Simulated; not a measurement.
## What a change does: single-point calculation on Ti3Nb

System: Ti3Nb (4 atoms in the cell).
Method of run A: DFT LDA, scalar-relativistic, plane waves, PAW, no spin polarisation.

The structure derives from a Materials Project entry. Text and figures count atoms from 1; the logs count them from 0 in places.

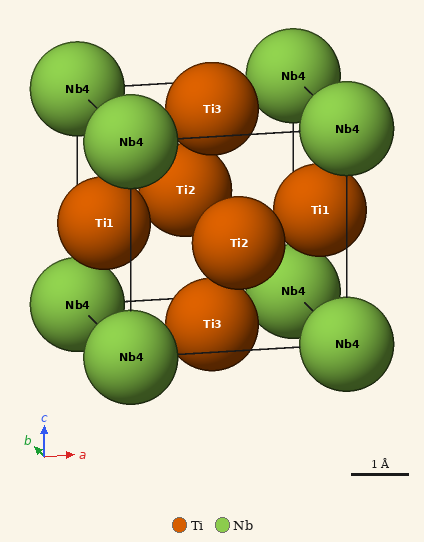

The structure as given in the input (spheres-only view of the cell of the calculation, seen slightly off an axis; atoms are numbered from 1 in the order of the input).

### The input, run A
```yaml
crystal:
  lattice:
    - [3.9288706816, 0.0, 0.0]
    - [0.0, 3.9288706816, 0.0]
    - [0.0, 0.0, 3.9288706816]
  atoms:
    - { symbol: Ti, position: [0.0, 0.5, 0.5] }
    - { symbol: Ti, position: [0.5, 0.0, 0.5] }
    - { symbol: Ti, position: [0.5, 0.5, 0.0] }
    - { symbol: Nb, position: [0.0, 0.0, 0.0] }
basis:
  ecutwfc: 420
kpoints:
  mp_grid: { grid: [12, 12, 12] }
hamiltonian:
  xc: lda
scf:
  occupations: { method: gaussian, width: 0.15 }
output:
  forces: true
  stress: true
  eigenvalues: true
```

Hardware: 1 thread of an Arm (aarch64) CPU, shared host.

### Output, shortened to warnings, some set-up lines, iterations and results (run A)
```
Basis set: ecut = 420 eV, 1213 PW (Γ)
Symmetry: 48 space group operations
k-points: 84 of 1728
Initial density: superposition of atomic densities (neutral atoms: chi_scale 0, normalization atom), corrected by the library's trained network
[...]
SCF iter   1: F=—  HF=-11793.024166 eV  |F-HF|=—  |Δ(HF+E_count)|=         —  Δρ=8.26e-3  dr2=4.33e-2  ethr=1.77e-3  ⟨swp⟩=4.1  Hψ=9656  notcnv=0
SCF iter   2: F=—  HF=-11793.017646 eV  |F-HF|=—  |Δ(HF+E_count)|=   6.52e-3  Δρ=4.33e-3  dr2=1.01e-2  ethr=8.83e-5  ⟨swp⟩=1.0  Hψ=3193  notcnv=0
SCF iter   3: F=—  HF=-11793.016029 eV  |F-HF|=—  |Δ(HF+E_count)|=   1.62e-3  Δρ=4.90e-4  dr2=7.77e-5  ethr=2.06e-5  ⟨swp⟩=2.0  Hψ=3068  notcnv=0
SCF iter   4: F=—  HF=-11793.016020 eV  |F-HF|=—  |Δ(HF+E_count)|=   8.65e-6  Δρ=8.68e-5  dr2=6.01e-6  ethr=1.59e-7  ⟨swp⟩=2.4  Hψ=3869  notcnv=0
SCF iter   5: F=—  HF=-11793.016019 eV  |F-HF|=—  |Δ(HF+E_count)|=   6.44e-7  Δρ=2.29e-5  dr2=4.03e-7  ethr=1.23e-8  ⟨swp⟩=2.0  Hψ=3180  notcnv=0
SCF iter   6: F=-11793.016019 eV  HF=-11793.016019 eV  |F-HF|=4.63e-9  |Δ(HF+E_count)|=   6.04e-8  Δρ=4.53e-6  dr2=1.09e-8  ethr=2.04e-10  ⟨swp⟩=5.6  Hψ=9336  notcnv=0
SCF 1 converged in 6 iterations: F = -11793.016019 eV  dr2 = 1.09e-8
SCF converged after 6 iterations
Free energy (F): -11793.016019 eV
Harris-Foulkes:  -11793.016019 eV  (|F-HF|=4.63e-9)
Internal energy: -11792.951450 eV  (E = F + TS)
E sigma→0 (E₀):  -11792.983735 eV
Entropy (-TS):   -0.064569 eV (-16.142 meV/atom)
Fermi energy:    16.872112 eV
--- Per-component energies (eV) ---
  E_band       = -413.263960
  E_kinetic    = 1230.289618
  E_local      = -2822.011086  (includes V_loc(G=0)·N_el)
  E_nonlocal   = 163.467393
  E_hartree    = 1115.164531
  E_xc         = -469.946127
  E_vxc        = -584.811946  (∫ρ·V_xc dr)
  E_paw        = -5964.947244  (= ΣΔE_a)
  E_vpaw       = -630.525279  (= ΣTr[D̂ρ^β])
  E_aug_tail   = 0.000319  (compensation charges beyond the density's cutoff)
  E_ewald      = -5046.372400
  E_core_change = 1.403545  (= ΣΔE_core)
  E_smearing   = -0.064569  (= −TS)
  E_closure    = -0.000000  (closes the sum)
  Σ components = -11793.016019   (vs F -11793.016019, Δ=0.00e0)
--- Forces (eV/Å), atoms counted from 1 ---
  atom   1  Ti     0.00000000     0.00000000     0.00000000
  atom   2  Ti     0.00000000    -0.00000000    -0.00000000
  atom   3  Ti     0.00000000    -0.00000000    -0.00000000
  atom   4  Nb     0.00000000    -0.00000000    -0.00000000
  max |Σ_I F_I| component: 1.08e-28 eV/Å
--- Stress (GPa, compression-positive) ---
       12.062421      -0.000000       0.000000
        0.000000      12.062421       0.000000
        0.000000       0.000000      12.062421
  P = ⅓ Tr σ = 12.0624 GPa (120.624 kbar)
```

The input of run B differs as follows (lines with − go, lines with + come):
```diff
-    - [0.0, 0.0, 3.9288706816]
+    - [0.0, 0.0, 3.8281304077]
```

What does this change do to the results?

With the same functional and potentials, run B lies 33.8 meV per atom higher. The pressure goes from 12.06 to 16.80 GPa. The volume per atom goes from 15.16 to 14.77 Å³. The number of SCF iterations is the same. The irreducible k-points go from 84 to 196. The plane waves at Γ go from 1213 to 1173.

### Output, shortened to warnings, some set-up lines, iterations and results (run B)
```
Basis set: ecut = 420 eV, 1173 PW (Γ)
Symmetry: 16 space group operations
k-points: 196 of 1728
Initial density: superposition of atomic densities (neutral atoms: chi_scale 0, normalization atom), corrected by the library's trained network
[...]
SCF iter   1: F=—  HF=-11792.888279 eV  |F-HF|=—  |Δ(HF+E_count)|=         —  Δρ=8.20e-3  dr2=3.57e-2  ethr=1.77e-3  ⟨swp⟩=4.1  Hψ=22610  notcnv=0
SCF iter   2: F=—  HF=-11792.882320 eV  |F-HF|=—  |Δ(HF+E_count)|=   5.96e-3  Δρ=4.33e-3  dr2=8.82e-3  ethr=7.28e-5  ⟨swp⟩=1.0  Hψ=7450  notcnv=0
SCF iter   3: F=—  HF=-11792.880813 eV  |F-HF|=—  |Δ(HF+E_count)|=   1.51e-3  Δρ=4.48e-4  dr2=5.82e-5  ethr=1.80e-5  ⟨swp⟩=2.0  Hψ=7249  notcnv=0
SCF iter   4: F=—  HF=-11792.880810 eV  |F-HF|=—  |Δ(HF+E_count)|=   3.38e-6  Δρ=8.90e-5  dr2=6.39e-6  ethr=1.19e-7  ⟨swp⟩=2.2  Hψ=9297  notcnv=0
SCF iter   5: F=—  HF=-11792.880809 eV  |F-HF|=—  |Δ(HF+E_count)|=   6.40e-7  Δρ=2.40e-5  dr2=2.76e-7  ethr=1.30e-8  ⟨swp⟩=2.0  Hψ=7339  notcnv=0
SCF iter   6: F=-11792.880809 eV  HF=-11792.880809 eV  |F-HF|=6.18e-9  |Δ(HF+E_count)|=   6.79e-8  Δρ=4.18e-6  dr2=1.14e-8  ethr=2.04e-10  ⟨swp⟩=5.8  Hψ=21692  notcnv=0
SCF 1 converged in 6 iterations: F = -11792.880809 eV  dr2 = 1.14e-8
SCF converged after 6 iterations
Free energy (F): -11792.880809 eV
Harris-Foulkes:  -11792.880809 eV  (|F-HF|=6.18e-9)
Internal energy: -11792.820057 eV  (E = F + TS)
E sigma→0 (E₀):  -11792.850433 eV
Entropy (-TS):   -0.060752 eV (-15.188 meV/atom)
Fermi energy:    17.376958 eV
--- Per-component energies (eV) ---
  E_band       = -387.709952
  E_kinetic    = 1234.065392
  E_local      = -2762.976648  (includes V_loc(G=0)·N_el)
  E_nonlocal   = 164.153972
  E_hartree    = 1097.510053
  E_xc         = -471.139286
  E_vxc        = -586.378848  (∫ρ·V_xc dr)
  E_paw        = -5965.627259  (= ΣΔE_a)
  E_vpaw       = -631.593007  (= ΣTr[D̂ρ^β])
  E_aug_tail   = 0.000318  (compensation charges beyond the density's cutoff)
  E_ewald      = -5090.210145
  E_core_change = 1.403545  (= ΣΔE_core)
  E_smearing   = -0.060752  (= −TS)
  E_closure    = 0.000000  (closes the sum)
  Σ components = -11792.880809   (vs F -11792.880809, Δ=0.00e0)
--- Forces (eV/Å), atoms counted from 1 ---
  atom   1  Ti     0.00000000     0.00000000     0.00000000
  atom   2  Ti    -0.00000000     0.00000000     0.00000000
  atom   3  Ti     0.00000000     0.00000000     0.00000000
  atom   4  Nb    -0.00000000    -0.00000000     0.00000000
  max |Σ_I F_I| component: 6.94e-29 eV/Å
--- Stress (GPa, compression-positive) ---
       17.264892       0.000000       0.000000
        0.000000      17.264892       0.000000
        0.000000       0.000000      15.857629
  P = ⅓ Tr σ = 16.7958 GPa (167.958 kbar)
```

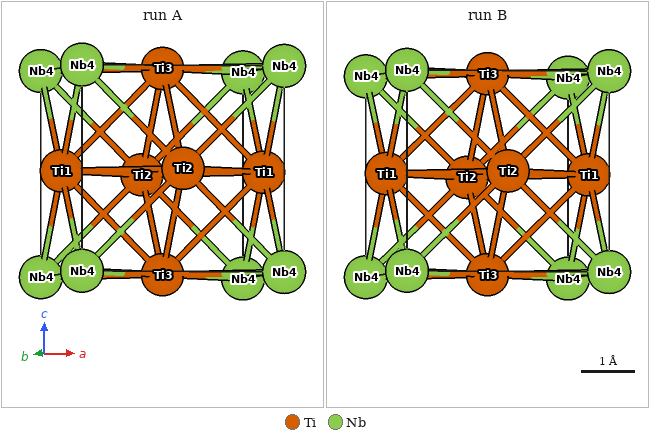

The two input geometries at one scale (ball-and-stick view of the cell of the calculation, seen at an oblique angle). No atom moves by more than 0.005 Å relative to the cell. The drawn cell changes as follows: a = b stay at 3.929 Å, c 3.929 → 3.828 Å (−2.6 %); the volume changes by −2.6 %. Among the contacts that change: Ti1–Nb4 2.778 → 2.743 Å, Ti1–Ti3 2.778 → 2.743 Å.

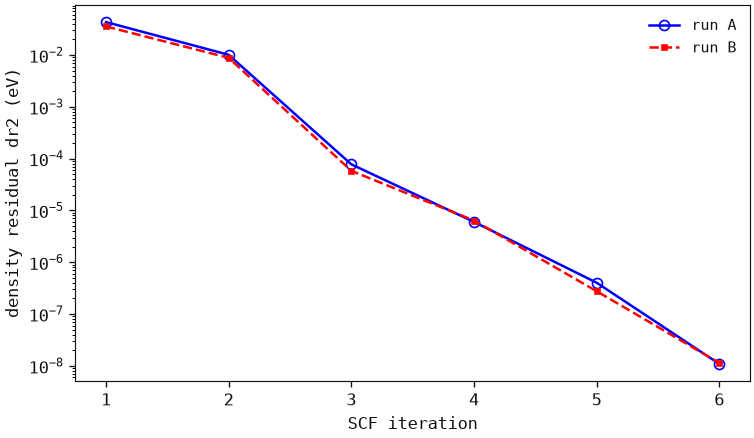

Convergence of the two runs: density residual dr2 against the SCF iteration. Run A takes 6 iterations in all, and run B takes 6.

### The two runs side by side

```csv
quantity,run A,run B
outcome,converged,converged
free energy per atom (eV),−2948.2540,−2948.2202
"energy per atom, smearing taken to zero (eV)",−2948.2459,−2948.2126
gap on the mesh (eV),0.00,0.00
pressure (GPa),12.06,16.80
volume per atom (Å³),15.16,14.77
largest force (eV/Å),0.000,0.000
SCF iterations,6,6
irreducible k-points,84,196
plane waves at Γ,1213,1173
wall time (shared host),7.2 s,16 s
```

For run A: The cell is under a pressure of 12.1 GPa at this level, so it is not at its equilibrium volume. For run B: The cell is under a pressure of 16.8 GPa at this level, so it is not at its equilibrium volume.
